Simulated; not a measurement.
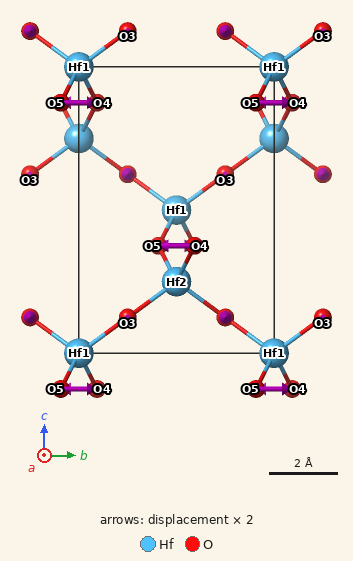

This is a relaxation of a crystal of HfO₂ (a generated structure, set up in I-42d) (coarse preliminary run). The starting structure is drawn; purple arrows show the displacements (the part carried along by the change of the cell is left out), magnified 2 times.

The picture is a ball-and-stick view of the conventional cell (2 times the calculation's cell), seen along the a axis. Lengths and directions refer to the drawn axes.

Case: Si → Hf on all its sites, cell and atoms relaxed.

These are results of DFT PBE, scalar-relativistic, plane waves, PAW, not measurements. Settings: plane-wave cutoff 420 eV; k-point mesh 6 × 6 × 6; occupations gaussian; smearing width 0.1 eV; no spin polarisation; cell and atoms relaxed; force threshold 0.05 eV/Å; at most 60 steps.

Which element moves most?

Oxygen: up to 0.55 Å, against 0.00 Å for hafnium.

What did the optimiser do to the structure, and how much energy did it gain?

After 7 accepted moves (11 points after the start) the energy has fallen by 141 meV per atom. Largest force component: 1.1 eV/Å at the start, 0.007 eV/Å at the end. The pressure goes from 13.41 to −0.04 GPa. The line search rejected the trial steps at points 7, 9 of the run, counted from 0. At 2 points the geometry stayed and the basis and grid were re-selected for the new cell (energy shift of 22.3 meV per atom at most each time). The largest moves relative to the cell, 0.55 Å, are those of O atoms. Hf stays in place. The drawn cell changes as follows: a = b 5.820 → 6.367 Å (+9.4 %), c 8.536 → 9.054 Å (+6.1 %); the volume changes by +26.9 %. Among the contacts that change: Hf–O 1.883 → 1.953 Å. Bond angles that change, for instance: Hf–O–Hf 146.8° → 177.9°. The space group, which depends on the tolerance, stays I-42d (No. 122).

The PBE cell relaxation behind this (6 atoms in its input) took 3.9 min of wall time on one thread of Arm Neoverse V2, with a peak memory of 0.5 GiB. The command was `dft run input.yaml --threads 1 --pin off --max-ram 2560MiB --backend cpu --events-out ev --progress --plain --runs-dir out`. The host was shared with other jobs. The program was a development build.
